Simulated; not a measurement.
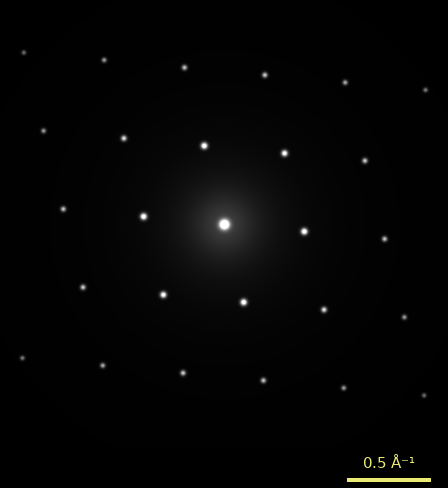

Simulated selected-area electron diffraction pattern (120 kV, kinematic approximation, thin crystal, B = 0.5 Å² for all atoms).

Candidate phases (model or computed cells):
A. Ni, space group Fm-3m (No. 225), a = 3.56 Å
B. MgO, space group Fm-3m (No. 225), a = 4.303 Å
C. Si2Ni, space group Fm-3m (No. 225), a = 5.41 Å
D. SiNi, space group P2_13 (No. 198), a = 4.50 Å

Question: Which candidate gives this pattern, and along which zone?

Answer: Candidate A (Ni), along [110] or an equivalent direction. The spots form a centred rectangular net with both shortest vectors at d = 2.06 Å, 70.5° apart. They index as -1 1 -1 and -1 1 1; no zone of the other candidates with indices up to 3 has this net.

Cost: 4 timed runs behind this (inputs of 2 to 8 atoms) took 0.44 to 31 s of wall time each, on 2 threads of Arm Neoverse N1 or Intel Xeon 6975P-C (Granite Rapids), where recorded. Some hosts were shared, and the program was a development build.
